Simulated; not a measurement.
Run report: ZnO, geometry relaxation (part 2 of 3)

ZnO (2 atoms in the cell); DFT PBE, scalar-relativistic, plane waves, PAW, spin-polarised; cutoff 420 eV, 1×1×18 k-mesh, Gaussian smearing of 0.05 eV, collinear spins. The structure derives from an entry of the Crystallography Open Database. It belongs to a series of runs on one base structure; here: linear chain of atoms.

Geometry of the input (Å; fractional positions):
```
9.0000  0.0000  0.0000
0.0000  9.3000  0.0000
0.0000  0.0000  3.5999
Zn 0.5000  0.5000  0.0000
O  0.5000  0.5000  0.5000
```

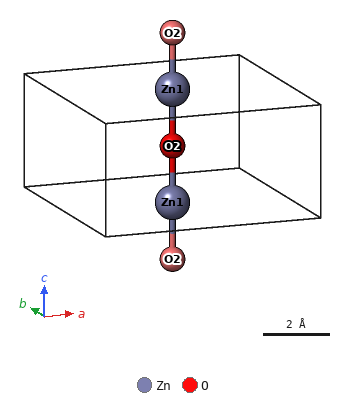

**Figure 1.** The geometry at step 2 of the log (ball-and-stick view of the cell of the calculation, with the vacuum cut short, seen slightly off an axis; neighbours outside the cell are drawn fainter; atoms are numbered from 1 in the order of the input).

What the program printed, continued:
```
SCF iter   1: F=—  HF=-3885.456181 eV  |F-HF|=—  |Δ(HF+E_count)|=         —  Δρ=3.51e-4 (↑3.33e-4 ↓3.51e-4)  dr2=1.03e-3  dr2_m=1.39e-5  M=0.000 μB ∫|m|=0.000 μB  β_m=0.30  ethr=4.98e-6  ⟨swp⟩=2.6  Hψ=1967  notcnv=0
preconditioner: auto → Resta (q_TF=auto, 1.717 Å⁻¹)  ε∞=1.6  [insulator: Δε(μ)=2.676 eV  Ē_g=11.640 eV  σ=0.050 eV  W_gap=1.00  n_scr=20 (ndim 8)  ℏωp=9.3 eV  f_vac=0.816  D(μ)=0.00/eV (n_scr^D=0)  ε∞_Penn≈1.6  vacuum switching on, ρ_ref=9.8e-3 e/Å³]
spin=Collinear: Resta preconditioning applied to the charge; magnetization (m = ρ↑ − ρ↓) channel mixes plain (no charge-response kernel on spin).
SCF iter   2: F=—  HF=-3885.455956 eV  |F-HF|=—  |Δ(HF+E_count)|=   2.25e-4  Δρ=1.18e-4 (↑1.18e-4 ↓1.12e-4)  dr2=4.68e-5  dr2_m=6.88e-6  M=0.000 μB ∫|m|=0.000 μB  β_m=0.31  ethr=4.98e-6  ⟨swp⟩=2.0  Hψ=407  notcnv=0
SCF iter   3: F=—  HF=-3885.455952 eV  |F-HF|=—  |Δ(HF+E_count)|=   3.60e-6  Δρ=8.12e-5 (↑8.12e-5 ↓7.79e-5)  dr2=2.27e-5  dr2_m=3.32e-6  M=0.000 μB ∫|m|=0.000 μB  β_m=0.62  ethr=2.60e-7  ⟨swp⟩=1.1  Hψ=297  notcnv=0
SCF iter   4: F=—  HF=-3885.455948 eV  |F-HF|=—  |Δ(HF+E_count)|=   4.18e-6  Δρ=1.31e-5 (↑1.31e-5 ↓1.29e-5)  dr2=1.16e-6  dr2_m=1.29e-8  M=0.000 μB ∫|m|=0.000 μB  β_m=0.47  ethr=1.26e-7  ⟨swp⟩=2.5  Hψ=450  notcnv=0
iter 5 did not close the SCF: its close was put off for a magnetic moment that had not settled (scf_convergence_deferred on its scf_iter line)
SCF iter   5: F=-3885.455947 eV  HF=-3885.455947 eV  |F-HF|=1.03e-8  |Δ(HF+E_count)|=   6.98e-7  Δρ=3.75e-6 (↑3.75e-6 ↓2.67e-6)  dr2=5.68e-8  dr2_m=8.80e-9  M=0.000 μB ∫|m|=0.000 μB  β_m=0.59  ethr=1.11e-9  ⟨swp⟩=11.4  Hψ=2169  notcnv=0
iter 6 did not close the SCF: its close was put off for a magnetic moment that had not settled (scf_convergence_deferred on its scf_iter line)
SCF iter   6: F=-3885.455947 eV  HF=-3885.455947 eV  |F-HF|=3.58e-9  |Δ(HF+E_count)|=   1.65e-8  Δρ=1.58e-6 (↑1.58e-6 ↓1.01e-6)  dr2=6.54e-9  dr2_m=9.06e-10  M=0.000 μB ∫|m|=0.000 μB  β_m=0.72  ethr=3.16e-10  ⟨swp⟩=6.8  Hψ=1821  notcnv=0
SCF iter   7: F=-3885.455947 eV  HF=-3885.455947 eV  |F-HF|=3.00e-11  |Δ(HF+E_count)|=   4.53e-9  Δρ=1.38e-7 (↑1.38e-7 ↓1.31e-7)  dr2=1.01e-10  dr2_m=2.07e-11  M=0.000 μB ∫|m|=0.000 μB  ethr=3.63e-11  ⟨swp⟩=4.8  Hψ=1435  notcnv=0
the starting moments were not kept: the SCF closed with an absolute magnetisation of 1.4e-6 μB, where they sum to 1 μB in size (2 sites). That is at most 0.1 of that sum. Measured as dr2_m measures the in/out step, that magnetisation stands 1.1e-12 eV from none, at or under the dr2_threshold of 2.0e-7 eV: it is no larger than a step whose dr2_m would equal this threshold.
SCF 4 converged in 7 iterations: F = -3885.455947 eV  dr2 = 1.01e-10
relax step   4: F+E_penalty+E_count = -3885.45594741 eV  Δ(F+E_penalty+E_count) = -1.712e-3 eV  max|allowed force component| = 1.231e-28 eV/Å  Δτ_max = 0.0000 Å  P = +0.011 GPa  Ω = 289.653 Å³  energy of the carried Pulay correction = +2.874e-3 eV  fix = [a, b, alpha, beta, gamma]  reactions: a +0.011, b +0.013 GPa  (7 SCF iters, dr2 threshold 2.00e-7 eV, accepted)
Basis set: ecut = 420 eV, 5651 PW (Γ), exchange–correlation on 128×128×48 points (8 copies of the dense FFT grid, shifted against one another)
Initial wavefunctions: pseudopotential atomic-orbital guess (no wavefunctions were taken with the density)
iter 1 solved again at ethr=4.88e-7 eV; its pass at ethr=3.10e-3 eV (dr2=8.78e-5 eV) is discarded
SCF iter   1: F=—  HF=-3885.453751 eV  |F-HF|=—  |Δ(HF+E_count)|=         —  Δρ=3.39e-5 (↑3.39e-5 ↓3.38e-5)  dr2=1.93e-6  dr2_m=2.08e-11  M=0.000 μB ∫|m|=0.000 μB  β_m=0.30  ethr=4.88e-7  ⟨swp⟩=2.9  Hψ=2362  notcnv=0
preconditioner: auto → Resta (q_TF=auto, 1.717 Å⁻¹)  ε∞=1.6  [insulator: Δε(μ)=2.697 eV  Ē_g=11.649 eV  σ=0.050 eV  W_gap=1.00  n_scr=20 (ndim 8)  ℏωp=9.3 eV  f_vac=0.815  D(μ)=0.00/eV (n_scr^D=0)  ε∞_Penn≈1.6  vacuum switching on, ρ_ref=9.8e-3 e/Å³]
spin=Collinear: Resta preconditioning applied to the charge; magnetization (m = ρ↑ − ρ↓) channel mixes plain (no charge-response kernel on spin).
SCF iter   2: F=—  HF=-3885.453779 eV  |F-HF|=—  |Δ(HF+E_count)|=   2.85e-5  Δρ=2.51e-5 (↑2.51e-5 ↓2.51e-5)  dr2=1.51e-6  dr2_m=1.18e-11  M=0.000 μB ∫|m|=0.000 μB  β_m=0.49  ethr=1.07e-8  ⟨swp⟩=2.1  Hψ=440  notcnv=0
SCF iter   3: F=—  HF=-3885.453781 eV  |F-HF|=—  |Δ(HF+E_count)|=   1.94e-6  Δρ=9.57e-6 (↑9.57e-6 ↓9.56e-6)  dr2=4.00e-7  dr2_m=1.78e-12  M=0.000 μB ∫|m|=0.000 μB  β_m=0.46  ethr=8.39e-9  ⟨swp⟩=2.6  Hψ=445  notcnv=0
SCF iter   4: F=—  HF=-3885.453781 eV  |F-HF|=—  |Δ(HF+E_count)|=   5.42e-8  Δρ=1.25e-6 (↑1.24e-6 ↓1.25e-6)  dr2=6.39e-9  dr2_m=2.97e-13  M=0.000 μB ∫|m|=0.000 μB  β_m=0.42  ethr=2.22e-9  ⟨swp⟩=2.0  Hψ=460  notcnv=0
SCF iter   5: F=—  HF=-3885.453781 eV  |F-HF|=—  |Δ(HF+E_count)|=   1.19e-9  Δρ=7.05e-7 (↑7.01e-7 ↓7.05e-7)  dr2=1.24e-9  dr2_m=1.62e-13  M=0.000 μB ∫|m|=0.000 μB  β_m=0.67  ethr=3.55e-11  ⟨swp⟩=2.2  Hψ=426  notcnv=0
SCF iter   6: F=—  HF=-3885.453781 eV  |F-HF|=—  |Δ(HF+E_count)|=   2.98e-9  Δρ=1.11e-7 (↑1.10e-7 ↓1.11e-7)  dr2=4.88e-11  dr2_m=8.65e-15  M=0.000 μB ∫|m|=0.000 μB  β_m=0.79  ethr=6.90e-12  ⟨swp⟩=2.0  Hψ=443  notcnv=0
SCF iter   7: F=-3885.453781 eV  HF=-3885.453781 eV  |F-HF|=2.27e-12  |Δ(HF+E_count)|=   1.80e-8  Δρ=2.26e-8 (↑2.23e-8 ↓2.26e-8)  dr2=2.01e-12  dr2_m=7.53e-16  M=0.000 μB ∫|m|=0.000 μB  ethr=1.00e-12  ⟨swp⟩=6.7  Hψ=1446  notcnv=0
the starting moments were not kept: the SCF closed with an absolute magnetisation of 1.1e-8 μB, where they sum to 1 μB in size (2 sites). That is at most 0.1 of that sum. Measured as dr2_m measures the in/out step, that magnetisation stands 9.5e-17 eV from none, at or under the dr2_threshold of 7.2e-12 eV: it is no larger than a step whose dr2_m would equal this threshold.
SCF 5 converged in 7 iterations: F = -3885.453781 eV  dr2 = 2.01e-12
relax step   5: F+E_penalty+E_count = -3885.45378123 eV  Δ(F+E_penalty+E_count) = +2.166e-3 eV  max|allowed force component| = 1.231e-28 eV/Å  Δτ_max = 0.0000 Å  P = -0.001 GPa  Ω = 289.653 Å³  fix = [a, b, alpha, beta, gamma]  reactions: a +0.002, b +0.004 GPa  stress off target by 7.44e-3 GPa on what of the cell is left free  SCF on the basis re-selected at this cell (its energy is not comparable with the rows above)  (7 SCF iters)
```

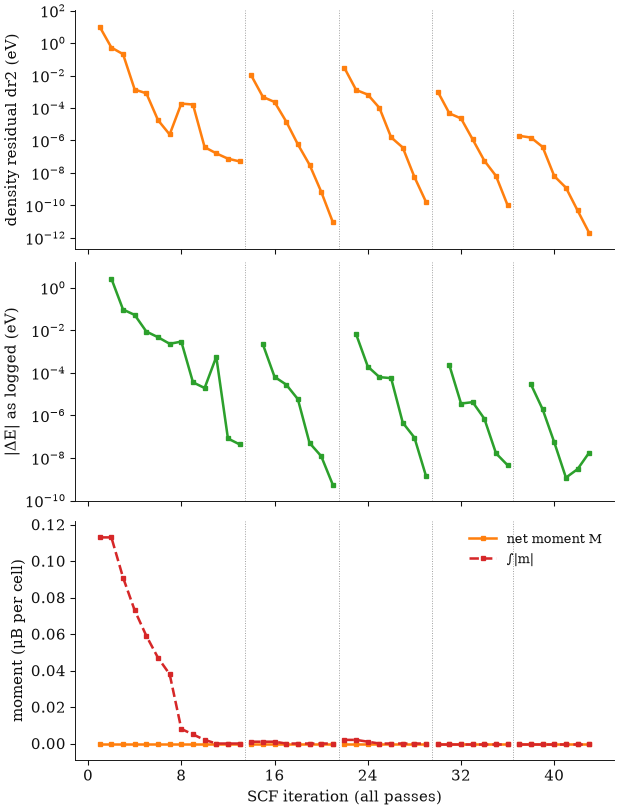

**Figure 2.** Convergence of the self-consistent field: density residual dr2, size of the energy change and magnetic moment against the SCF iteration. The dotted lines part the SCF passes of the relaxation: geometry steps, rejected trials and re-solves on a re-selected basis. The 5 passes take 7 to 13 iterations each, 43 in all. The net moment stays at 0.0 μB per cell, and ∫|m| falls to zero.

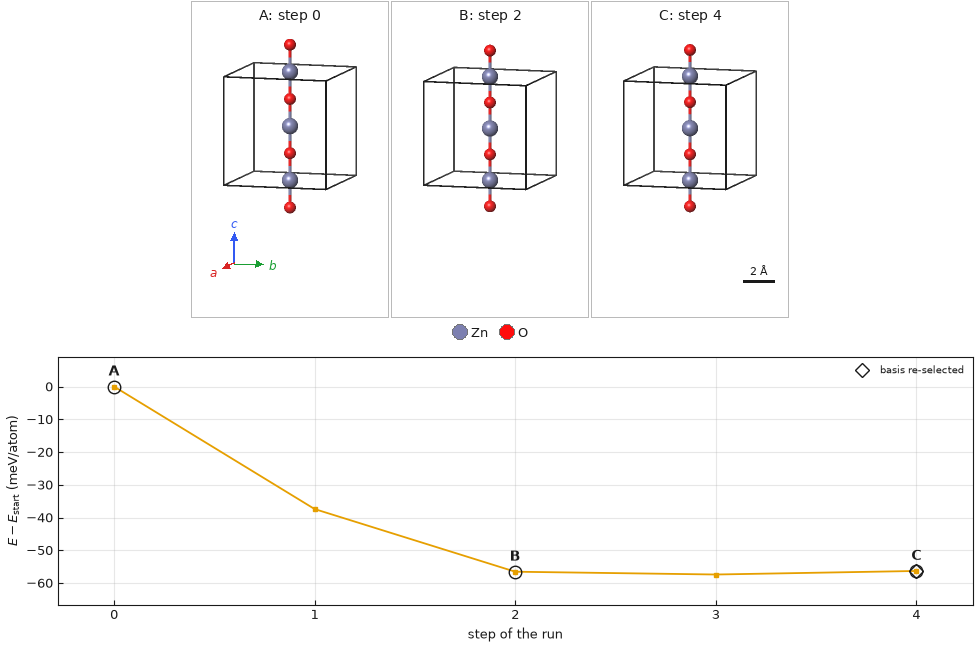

**Figure 3.** Frames of the relaxation (ball-and-stick view of the 2 repeat of the cell, with the vacuum cut short, with bonded neighbours outside it, seen slightly off an axis) above the curves, on which the letters mark them (the first geometry is step 0 here and step 1 in the log).

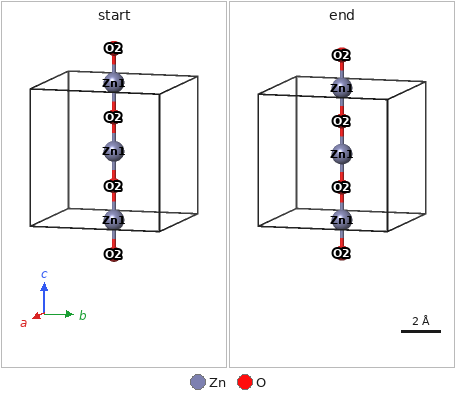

**Figure 4.** Before (left) and after (right) the relaxation, at one scale (ball-and-stick view of the 2 repeat of the cell, with the vacuum cut short, with bonded neighbours outside it, seen slightly off an axis). After 3 geometry steps the energy has fallen by 57.4 meV per atom. All forces vanish by symmetry, so only the cell relaxes. The atoms keep their places relative to the cell (all moves are under 0.005 Å). Along the periodic axis the drawn cell goes c 7.200 → 6.921 Å (−3.9 %). Among the contacts that change: Zn1–O2 1.800 → 1.730 Å. A last SCF at the same geometry on a re-selected plane-wave basis shifts the energy by +1.1 meV per atom. (Atoms are counted from 1 in the order of the input.)

```
basis re-selected at this cell: Δ(F+E_penalty+E_count) = +2.166e-3 eV, ΔP = -0.011 GPa vs the last step (what re-selecting the basis moved, of the pressure what is left beyond the Pulay correction that the steps carried, after the strain that the cell walked since its last selection, with what the two solves' SCF thresholds leave and, on support functions, any second-order correction that the steps lacked; it is no measure of the basis error at this ecutwfc). The dense FFT grid was sized anew with the basis: this SCF ran on 64×64×24 points, the steps before it on 64×64×25, so part of this shift can come from that change (see relax.cell in the input reference). This SCF's stress stands 7.44e-3 GPa from its target on what of the cell is left free (relax.cell.stress_tol is 3.00e-2 GPa) and its largest allowed force component is 1.23e-28 eV/Å (relax.f_tol is 1.00e-2 eV/Å): within both
WARN: The output density's exchange-correlation potential varies sharply where the density is thin. Do not read a vacuum level from v_tot or v_xc, or from such a field of the output density. On a cell that repeats whose density bears no net charge and no dipole along the vacuum's axis use v_es (v_loc + v_h of the components); under efield.dipole_correction with no amplitude use v_es + v_field, which holds any external_charges[].barrier, or the levels of the report's work_function block, which leave it out; under a non-zero efield.amplitude the vacuum is tilted and has no level; on a cell that repeats and bears such a dipole with no correction it is tilted too, and efield.dipole_correction with no amplitude gives each side of its ramp a level where efield: is served; in a cell that repeats whose density bears a net charge (total_charge, or a fill off its count) it is curved and has none; of a slab under crystal.periodic whose density bears no net charge use v_es, which has a level on each side, short of where the two are joined; of another it falls or rises all the way out and has none; of a slab beside external_charges read slab_vacuum_level instead, which it has where they leave it neutral. The grid or the basis barely resolves most such structure, and the values can differ between equally converged runs; as a rule a tighter scf.convergence.dr2_threshold does not remove it. Where the density itself ripples (under the LDA too) a higher basis.ecutwfc lessens it. The files hold the spikes' plane waves up to the density's cutoff. Files: v_tot_of_output_density and the like, and their columns of v_z.tsv (output.write_potential); v_xc_of_output_density and the like, and their columns of v_comp_z.tsv (output.write_potential_components). Measured: with its Gaussian average of σ = 0.25 Å subtracted twice, the exchange-correlation potential is over 0.1 eV at 363 of the grid points where the equally averaged density (valence and model cores) is under 1e-3 e/Å³, and 0.432 eV at the most among them, at an averaged density of 9.7e-7 e/Å³. The input density's (outcome.potential() and, of a run that writes arrays, v_tot and v_xc) is over 0.1 eV, so measured, at 373 points of its own thin density, 0.418 eV at the most. See output.write_potential in the manual, Limitations
SCF converged after 7 iterations
Magnetization: 0.0000 μB (9.0000 up, 9.0000 down)
Absolute magnetization: 0.0000 μB (∫|ρ↑−ρ↓|, with the PAW one-centre terms)
Spin contamination: 0.0000 ħ² per cell (⟨S²⟩ above its minimum at these occupations)
Per-site moments (μB) at R_I (Å): [(-1.1737097039189288e-10, 0.7137503574278287), (5.200985657789763e-9, 0.7137503574278287)]
Free energy (F): -3885.453781 eV
Harris-Foulkes:  -3885.453781 eV  (|F-HF|=2.27e-12)
Internal energy: -3885.453781 eV  (E = F + TS)
E sigma→0 (E₀):  -3885.453781 eV
Fermi energy:    -3.281688 eV
--- Per-component energies (eV) ---
  E_band       = -183.354848
  E_kinetic    = 303.135733
  E_local      = -5175.936549  (includes V_loc(G=0)·N_el)
  E_nonlocal   = 661.942424
  E_hartree    = 2300.389083
  E_xc         = -209.010886
  E_vxc        = -143.321253  (∫ρ·V_xc dr)
  E_paw        = -1984.636207  (= ΣΔE_a)
  E_vpaw       = -429.955405  (= ΣTr[D̂ρ^β])
  E_aug_tail   = 0.002103  (compensation charges beyond the density's cutoff)
  E_ewald      = 218.660519
  E_smearing   = -0.000000  (= −TS)
  E_closure    = 0.000000  (closes the sum)
  Σ components = -3885.453781   (vs F -3885.453781, Δ=0.00e0)
--- Forces (eV/Å), atoms counted from 1 ---
  atom   1  Zn    -0.00000000     0.00000000     0.00000000
  atom   2  O     -0.00000000    -0.00000000     0.00000000
  max |Σ_I F_I| component: 8.90e-28 eV/Å
--- Stress (GPa, compression-positive) ---
        0.002050      -0.000000       0.000000
       -0.000000       0.003837      -0.000000
        0.000000      -0.000000      -0.007439
  P = ⅓ Tr σ = -0.0005 GPa (-0.005 kbar)
--- Band table (eV; the first three rows and the last of 20) ---
  k-point 0 ↑: bands = ["-21.6943", "-10.0903", "-10.0903", "-9.9984", "-9.9984", "-9.4283", "-7.8604", "-6.1939", "-6.1935", "-1.9334", "1.0206", "1.0285", "1.0812", "1.8122"]
  k-point 1 ↑: bands = ["-21.6754", "-10.0900", "-10.0899", "-10.0199", "-10.0199", "-9.5692", "-7.8227", "-6.1482", "-6.1478", "-1.8179", "1.0393", "1.0785", "1.0987", "1.8508"]
  k-point 2 ↑: bands = ["-21.6203", "-10.0890", "-10.0890", "-10.0798", "-10.0798", "-9.9338", "-7.7428", "-6.0169", "-6.0165", "-1.4981", "1.0924", "1.1483", "1.2285", "1.9667"]
  k-point 9 ↓: bands = ["-20.9707", "-12.5575", "-10.5684", "-10.5684", "-10.0794", "-10.0794", "-7.4480", "-4.6308", "-4.6304", "1.3254", "1.3331", "2.1035", "2.9323", "4.4205"]
--- Relaxed structure (4 steps of the walk, 4 accepted, 1 SCFs on fresh bases) ---
  F+E_penalty+E_count = -3885.45378123 eV   max|allowed force component| = 1.231e-28 eV/Å   (the final SCF, on the basis selected at the relaxed cell)
  cell:  # Å, volume = 289.6529 Å³
    - [9.0, 0.0, 0.0]
    - [0.0, 9.3, 0.0]
    - [0.0, 0.0, 3.4606077935894732]
  atoms:
    - { symbol: Zn, position: [0.5, 0.5000000000000001, 0.0] }
    - { symbol: O, position: [0.5, 0.5000000000000001, 0.5000000000000001] }
--- Löwdin populations: 2 sites ---
  site symbol       q [e]    m [muB]
     0     Zn     10.5256    -0.0000
     1      O      7.2836     0.0000
  spilling = 0.010602 (of n_electrons = 18.000000)
```

File populations.tsv:
```
# site	symbol	l	j	q_up	q_dn
# orbitals = lowdin
# n_electrons = 18.000000
# spilling = 0.010602
0	Zn	0_4S	-	0.325587	0.325587
0	Zn	2_3D	-	4.937198	4.937198
1	O	0_2S	-	0.909730	0.909730
1	O	1_2P	-	2.732065	2.732065
```

Trajectory as extended XYZ (Å, eV, eV/Å), 5 frames, from step=1 to step=5:
```
2
Lattice="9.0000 0.0000 0.0000 0.0000 9.3000 0.0000 0.0000 0.0000 3.5999" Properties=species:S:1:pos:R:3:forces:R:3 step=1 energy=-3885.34112 pressure_GPa=-0.96
Zn    4.5000    4.6500    0.0000    0.0000   0.0000   0.0000
O     4.5000    4.6500    1.8000    0.0000   0.0000   0.0000
2
Lattice="9.0000 0.0000 0.0000 0.0000 9.3000 0.0000 0.0000 0.0000 3.5401" Properties=species:S:1:pos:R:3:forces:R:3 step=2 energy=-3885.41596 pressure_GPa=-0.59
Zn    4.5000    4.6500    0.0000    0.0000   0.0000   0.0000
O     4.5000    4.6500    1.7700    0.0000   0.0000   0.0000
2
Lattice="9.0000 0.0000 0.0000 0.0000 9.3000 0.0000 0.0000 0.0000 3.4434" Properties=species:S:1:pos:R:3:forces:R:3 step=3 energy=-3885.45424 pressure_GPa=0.16
Zn    4.5000    4.6500    0.0000    0.0000   0.0000   0.0000
O     4.5000    4.6500    1.7217    0.0000   0.0000   0.0000
2
Lattice="9.0000 0.0000 0.0000 0.0000 9.3000 0.0000 0.0000 0.0000 3.4606" Properties=species:S:1:pos:R:3:forces:R:3 step=4 energy=-3885.45595 pressure_GPa=0.01
Zn    4.5000    4.6500    0.0000    0.0000   0.0000   0.0000
O     4.5000    4.6500    1.7303    0.0000   0.0000   0.0000
2
Lattice="9.0000 0.0000 0.0000 0.0000 9.3000 0.0000 0.0000 0.0000 3.4606" Properties=species:S:1:pos:R:3:forces:R:3 step=5 energy=-3885.45378 pressure_GPa=-0.00
Zn    4.5000    4.6500    0.0000    0.0000   0.0000   0.0000
O     4.5000    4.6500    1.7303    0.0000   0.0000   0.0000
```

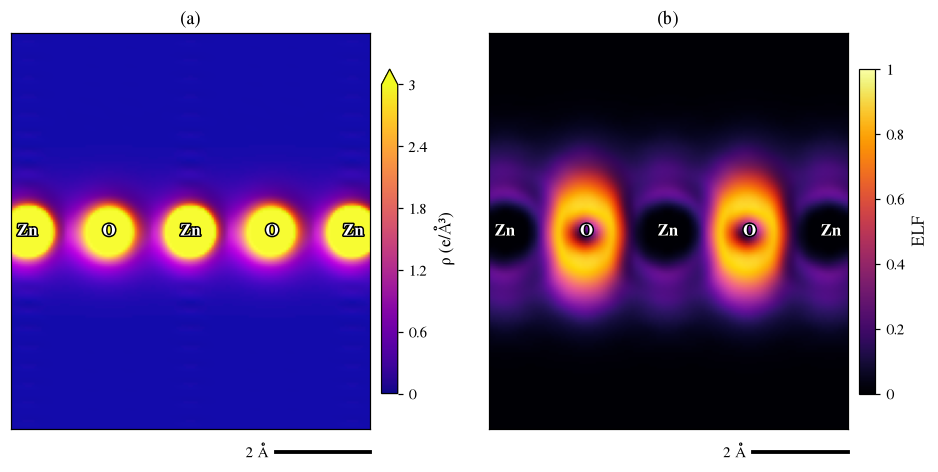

**Figure 5.** (a) valence pseudo-density; (b) ELF on the (100) plane of the calculation cell, a cut from vacuum to vacuum. The section cuts through Zn and O sites. Zn–O (1.73 Å): ρ is about 1 e/Å³ halfway; the ELF is about 0.40 at the midpoint. The density dies away to nearly zero in the vacuum. In a PAW calculation such maps are meaningful between the atoms, not at the nuclei.

Time and hardware: the PBE cell relaxation behind this (2 atoms in its input) took 15 s of wall time on 2 threads of Intel Xeon 6975P-C (Granite Rapids), with a peak memory of 0.66 GiB. Launch command: `dft run input.yaml --threads 2 --pin off --max-ram 5120MiB --backend cpu --events-out ev --progress --plain --runs-dir out`. The host was shared, so the time is rough. The program was a development build.
